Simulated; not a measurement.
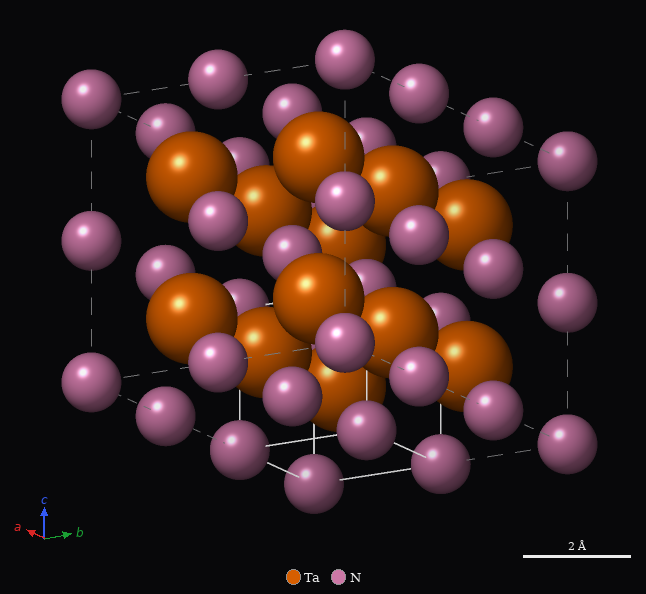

An orthographic spheres-only view of the structure, from a general direction. The solid frame is a single conventional unit cell within a 3×2×2 block. Cell: a = 2.757 Å, b = 2.757 Å, c = 2.757 Å, α = 90.00°, β = 90.00°, γ = 90.00°.

Describe the crystal.

- The material is TaN.
- The atoms follow space group Pm-3m (No. 221); the Bravais lattice is primitive cubic.
- Prototype: caesium chloride (CsCl, B2) type.
- Cell content 1 Ta, 1 N; Z = 1.
- Ta is coordinated by eight N and six Ta (about 2.4 Å to N, 2.8 Å to Ta). N is coordinated by eight Ta in a cubic arrangement at about 2.4 Å.

Provenance: a structure as deposited in the Crystallography Open Database. The cell was then strained or its atoms displaced on purpose. It was run through an electronic-structure code as a DFT input.

At this level of theory the cell isn't at rest (stretched, at -12 GPa), so its distances can differ from those at equilibrium, the more so the softer the solid.

Timing: the PBEsol single point behind this (2 atoms in its input) took 12 s of wall time on one thread of Arm Neoverse V1, with a peak memory of 0.42 GiB. The host was shared, and the program was a development build.
